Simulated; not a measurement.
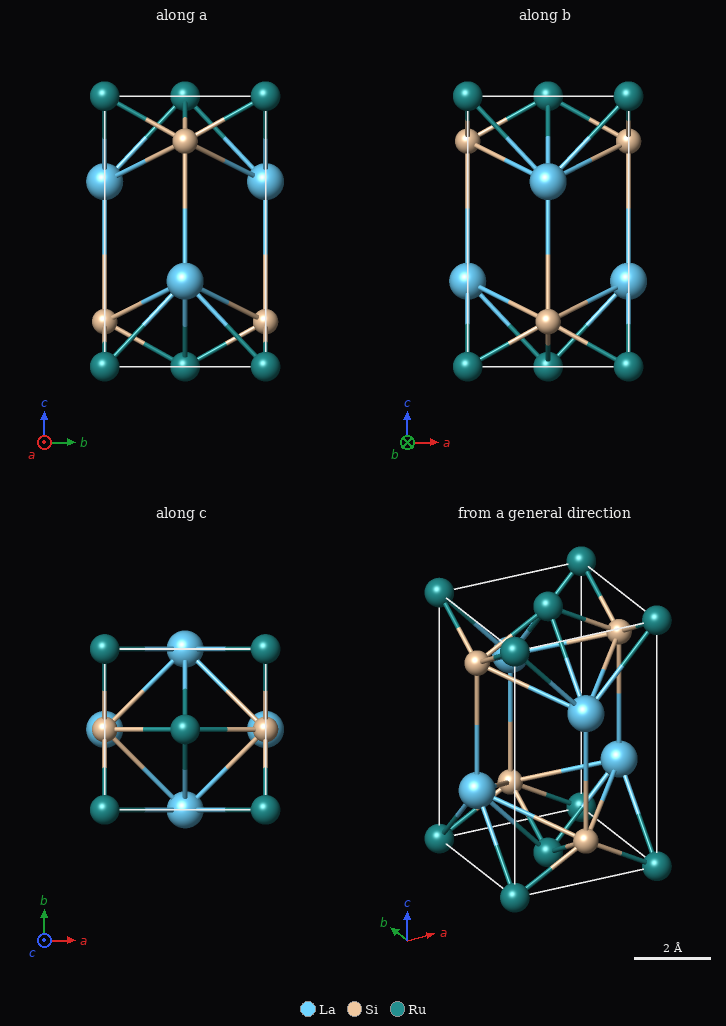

Ball-and-stick representation of a periodic structure, projected along the a axis, along the b axis, along the c axis and from a general direction. The conventional unit cell is outlined; an atom on or near a face, edge or corner is repeated at each equivalent position.

Sticks mark La–Ru up to 3.57 Å, La–Si up to 4.03 Å, Ru–Si up to 3.07 Å (cut-off distances).

Question: Which compound is drawn?

Answer: LaSiRu. The cell holds 2 La, 2 Si, 2 Ru, counting shared atoms by their share.

Question: Which Bravais lattice does it have?

Answer: Primitive tetragonal.

Question: Which of the 230 space groups is it?

Answer: P4/nmm (No. 129), with La on 2c, Si on 2c and Ru on 2a.

Question: What is the name of this structure type?

Answer: PbFCl type.

Starting structure: a structure as deposited in the Crystallography Open Database. The geometry comes from a coarse first relaxation with DFT PBE, scalar-relativistic, plane waves, PAW.

Cost: a run of the PBE cell relaxation behind this (6 atoms in its input) took 15 s of wall time on 4 threads of Intel Xeon Platinum 8223CL (Skylake/Cascade Lake), with a peak memory of 0.64 GiB. The host was shared with other jobs. The program was a development build.
